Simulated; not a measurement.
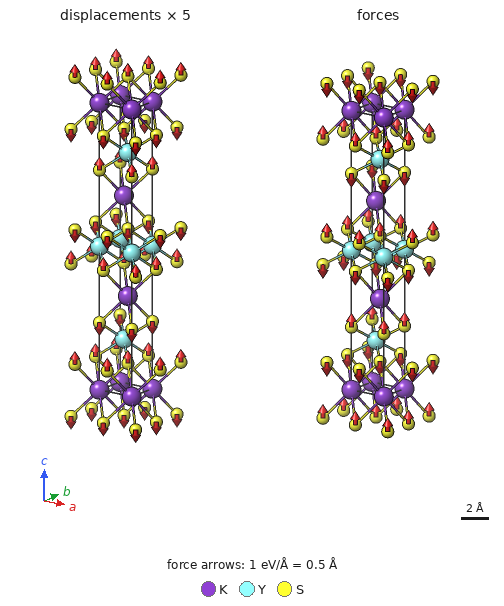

Left: a symmetric starting cell of KYS₂, with red arrows for the displacements applied to it (without the part that the change of the cell carries along). Right: the displaced structure with the computed forces. Besides, the cell is strained by −2.8 % along c and +0.2 % across it (volume −2.4 %). Style: ball-and-stick. Shown: the conventional cell (3 times the calculation's cell), slightly off an axis. Lengths and directions refer to the drawn axes.

The calculation used DFT r2SCAN, scalar-relativistic, plane waves, PAW. Settings: plane-wave cutoff 500 eV; k-point mesh 9 × 9 × 9; occupations gaussian; smearing width 0.02 eV; no spin polarisation.

Q: Describe the distortion and the response.

A: The S atoms are displaced by 0.21 Å relative to the cell. No relaxation follows. The starting cell wasn't computed here and needn't be at equilibrium, so the pressure needn't be due to the change alone. Some distances before and after: S–Y 2.755 → 2.634 Å, K–S 3.174 → 3.279 Å. The space group stays R-3m (No. 166). The pressure is 6.9 GPa (not all of it need come from the change, since the unchanged cell can be under pressure at this level too). The largest forces, 2.2 eV/Å, act on 2 S atoms of the calculation's cell. The forces point straight back along the displacements (cosine −1.00).

The r2SCAN single point behind this (4 atoms in its input) took 25 s (wall time) on one thread (processor not recorded). The program was a development build.
